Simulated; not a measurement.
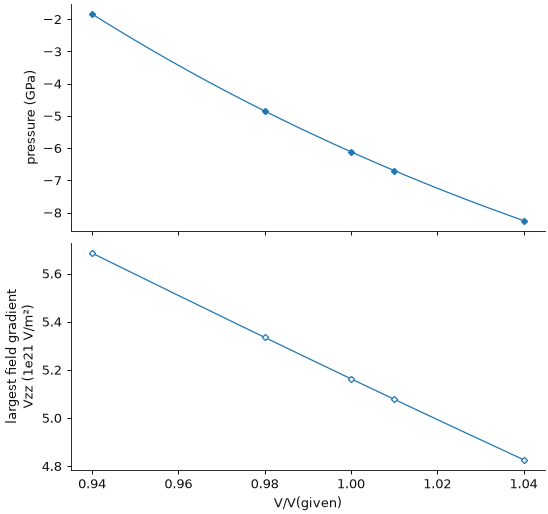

The plot gives the computed pressure and largest field gradient Vzz against V/V(given) for LaCu₂, space group P6/mmm (No. 191).

Cell as given: a = 4.346 Å, b = 4.346 Å, c = 3.807 Å, α = 90.00°, β = 90.00°, γ = 120.00°; 3 atoms.

Calculation: periodic Kohn-Sham DFT of a crystal at fixed atoms, scaled to the stated factor times the given cell; pressure positive in compression. Level: LDA.

- method: all-electron PAW
- relativity: scalar
- k mesh: 11×11×11
- occupations: Fermi–Dirac
- smearing width: 0.05 eV
- nucleus: Gaussian

V(given) is 20.76 Å³/atom.

Give the values behind the plot as a table.

| V/V(given) | pressure (GPa) | largest field gradient Vzz (1e21 V/m²) |
| --- | --- | --- |
| 0.94 | −1.839 | 5.685 |
| 0.98 | −4.847 | 5.335 |
| 1.00 | −6.112 | 5.163 |
| 1.01 | −6.693 | 5.078 |
| 1.04 | −8.246 | 4.827 |

Keep in mind: field gradient without spin-orbit coupling on heavy atoms; no gap: field gradients move with the k mesh; no spin-orbit coupling on heavy atoms; the volumes run don't bracket the minimum of the energy, so any equilibrium value is extrapolated; the atomic fractions, and in a volume scan the shape, are frozen while scaling, which makes layered, chain and framework solids too stiff.

Run times: 5 timed runs behind this (inputs of 3 atoms) took 22 to 32 s of wall time each (median 23 s), on one thread of Intel Xeon 6975P-C (Granite Rapids). Launch command: `dft run input.yaml --threads 1 --pin off --max-ram 4096MiB --backend cpu --events-out ev --progress --plain --runs-dir out`. The hosts were shared with other jobs. The program was a development build.
